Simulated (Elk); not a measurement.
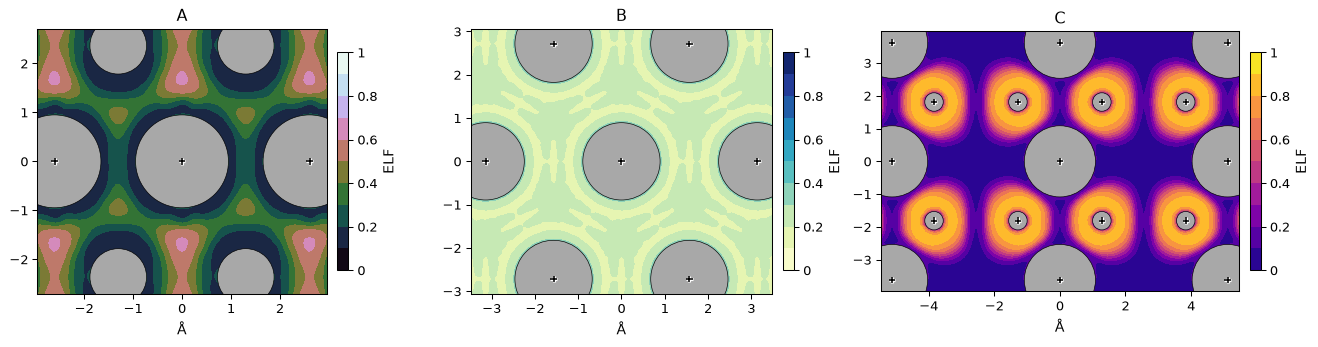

The ELF of 3 systems, each on a plane through atoms (crosses mark nuclei in the plane; grey discs cover the cores).

Method: Elk 11.2.3 (patched build), DFT, PBE, all-electron APW+lo, Dirac cores, scalar-relativistic bands.

System 1: HfO₂, the (101) plane of the conventional cell. Space group Fm-3m.

```
Hf O
1.0
     5.11500    0.00000    0.00000
     0.00000    5.11500    0.00000
     0.00000    0.00000    5.11500
Hf O
4 8
Direct
  0.00000 0.00000 0.00000
  0.50000 0.50000 0.00000
  0.50000 0.00000 0.50000
  0.00000 0.50000 0.50000
  0.25000 0.25000 0.25000
  0.75000 0.75000 0.25000
  0.75000 0.25000 0.75000
  0.25000 0.75000 0.75000
  0.75000 0.25000 0.25000
  0.25000 0.75000 0.25000
  0.25000 0.25000 0.75000
  0.75000 0.75000 0.75000
```

System 2: V, the (010) plane of the conventional cell. Space group P6₃/mmc; a structure from a database of computed crystals, not necessarily the ambient phase; computed without spin polarisation.

System 3: Cd, the (111) plane of the conventional cell. Space group Fm-3m; a structure from a database of computed crystals, not necessarily the ambient phase.

Q: Match each panel to its system.

A: Panel A is system 2, V: the plane holds V. V–V (2.60 Å): the ELF is about 0.25 at the midpoint (no shared electron pair shows on this line). Panel B is system 3, Cd: the plane holds Cd. Cd–Cd (3.14 Å): the ELF is about 0.20 at the midpoint: no shared electron pair shows on this line. Panel C is system 1, HfO₂: the plane holds Hf and O. Hf–O (2.21 Å): the ELF peaks at about 0.85 in the valence shell of O, 0.6 Å from its nucleus, and drops to about 0.15 between the two atoms (no localised pair shows between them).

Time and hardware: 3 timed runs behind this needed 41 to 84 s of wall time each, on one thread of Arm Neoverse N1 or Intel Xeon 6975P-C (Granite Rapids). Launch command: `OMP_NUM_THREADS=1 elk`. The hosts were shared with other jobs, which can slow a run.
